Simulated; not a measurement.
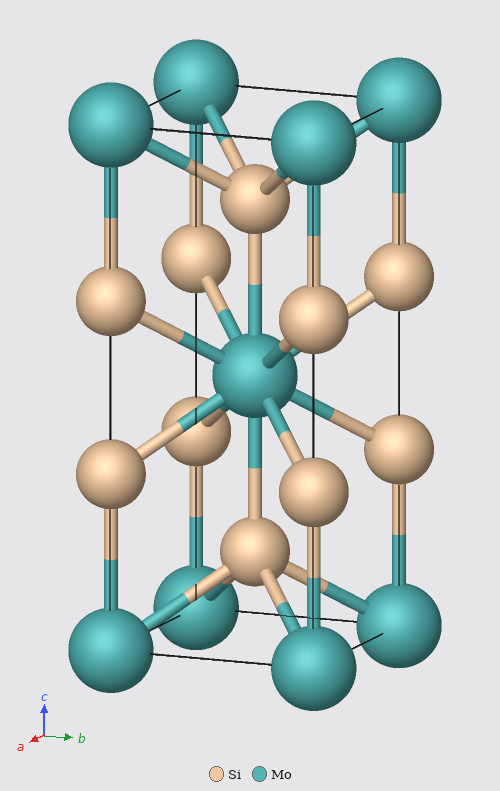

Shown here is a ball-and-stick view of the crystal, taken slightly off an axis. One conventional unit cell is framed, with atoms on its boundary repeated. Cell: a = 3.20 Å, b = 3.20 Å, c = 7.82 Å, α = 90.00°, β = 90.00°, γ = 90.00°.

Provenance: a structure as deposited in the Crystallography Open Database. Earlier steps of the study may have refined or changed the cell and positions. The program was used for an electronic-structure calculation on it.

Explain the picture.

Answer. The formula is Si2Mo. Space group: I4/mmm (No. 139). Lattice: body-centred tetragonal. In the cell are 4 Si, 2 Mo, which makes 2 formula units. The Mo atoms are each bonded to ten Si at about 2.6 Å. Some metal-metal contacts may not be counted. The bonds build a three-dimensional framework.

Setup: DFT r2SCAN, scalar-relativistic, plane waves, PAW; plane waves up to 500 eV, k-points about 0.15 Å⁻¹ apart, Gaussian smearing of 0.1 eV, no spin polarisation.

Classify it as metallic or gapped, with the value.

Answer. No gap: in this calculation bands cross the Fermi level.

What are the atomic charges by Bader's partition?

Answer. Si -0.08 e; Mo +0.16 e.

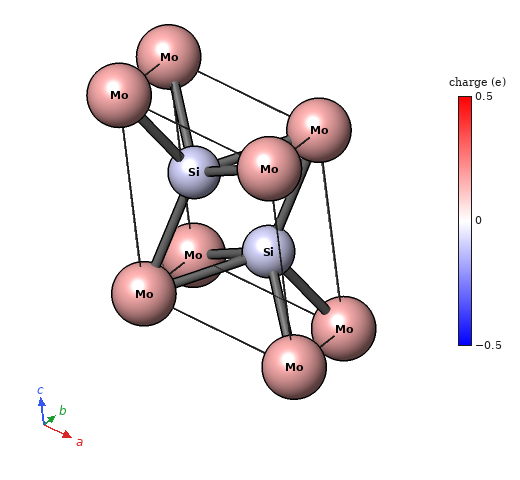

The atoms coloured by those charges. The run's cell of 3 atoms is drawn in a reduced setting, so axes and origin can differ from the first picture.

Is the structure in equilibrium?

Answer. Yes. All forces vanish to within 0.01 eV/Å. The pressure is 0.0 GPa, close to zero.

A run of the r2SCAN single point behind this (3 atoms in its input) took 1.8 min on one thread of Intel Xeon Platinum 8488C (Sapphire Rapids), with a peak memory of 1.2 GiB. The command was `dft run input.yaml --threads 1 --pin off --max-ram 2560MiB --backend cpu --events-out ev --progress --plain --runs-dir out`. The host was shared, so the time is rough. The program was a development build.
